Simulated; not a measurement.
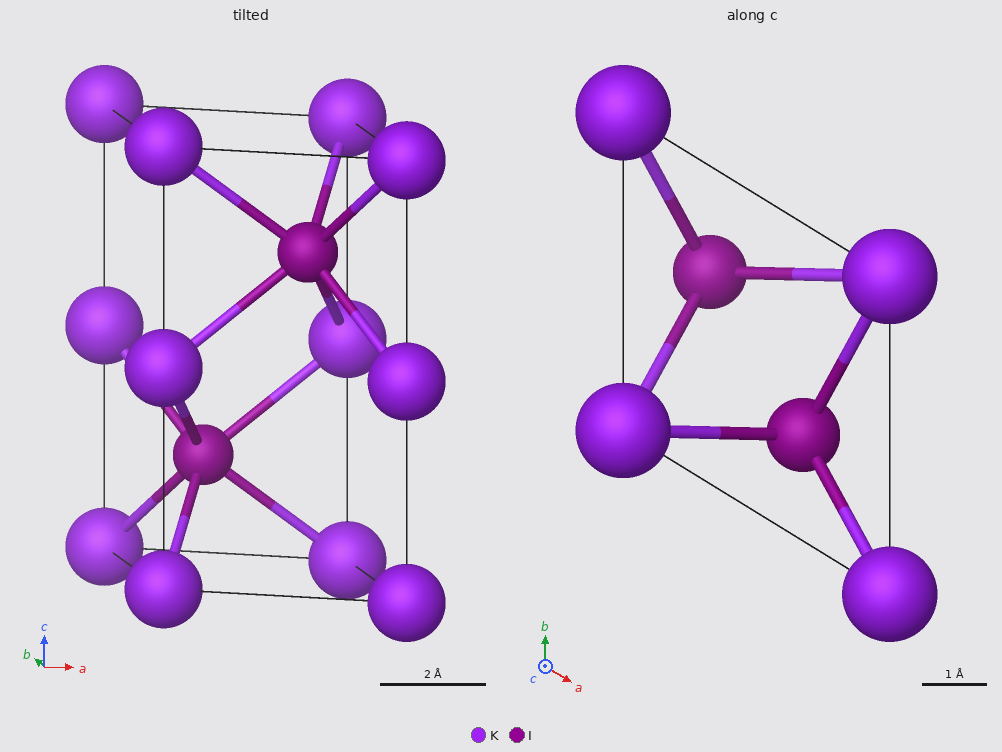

An orthographic ball-and-stick view of the structure, slightly off an axis and along the c axis. The lines enclose the unit cell; boundary atoms appear with their images.

KI, a = 4.901 Å, b = 4.977 Å, c = 8.591 Å, α = 90.00°, β = 90.00°, γ = 121.57°. Strictly the space group is P2_1/m (No. 11, within 0.01 Å). It is a distorted form of a primitive hexagonal structure, space group P6_3/mmc (No. 194) within 0.45 Å: nickel arsenide (NiAs) type. The structure comes from a structure listed in the Materials Project. The cell was then strained or its atoms displaced on purpose. A calculation with the program used it as input.

This one geometry was computed with an electronic-structure code (DFT, plane waves, PAW) at three levels of theory: r2SCAN, PBE and HSE06. It was relaxed with r2SCAN and then strained.

Q: How does the band gap change with the level of theory?

A: PBE: a gap of 3.81 eV, direct; r2SCAN: a gap of 4.45 eV, direct; HSE06: a gap of 4.80 eV, direct.

Q: Collect the results in a table.

A:
| level | cutoff (eV) | k-mesh of the run's cell | gap (eV) | pressure (GPa) |
| --- | --- | --- | --- | --- |
| r2SCAN | 500 | 6×6×4 | 4.45 | 0.0 |
| PBE | 420 | 6×6×4 | 3.81 | 0.4 |
| HSE06 | 420 | 6×6×2 | 4.80 | 0.3 |

Gaps are taken on the k-mesh, the band path or extra points of each run.

Wall time of the runs with 4 atoms in the input: PBE single point, 4.6 s; r2SCAN single point, 9.3 s; HSE06 single point, 2.6 min. They ran on 4 threads of Arm Neoverse V2. Launch command: `dft run input.yaml --threads 4 --pin off --max-ram 4608MiB --backend cpu --events-out ev --progress --plain --runs-dir out`. The times give a sense of scale, and aren't a controlled comparison. The hosts were shared, and the program was a development build.
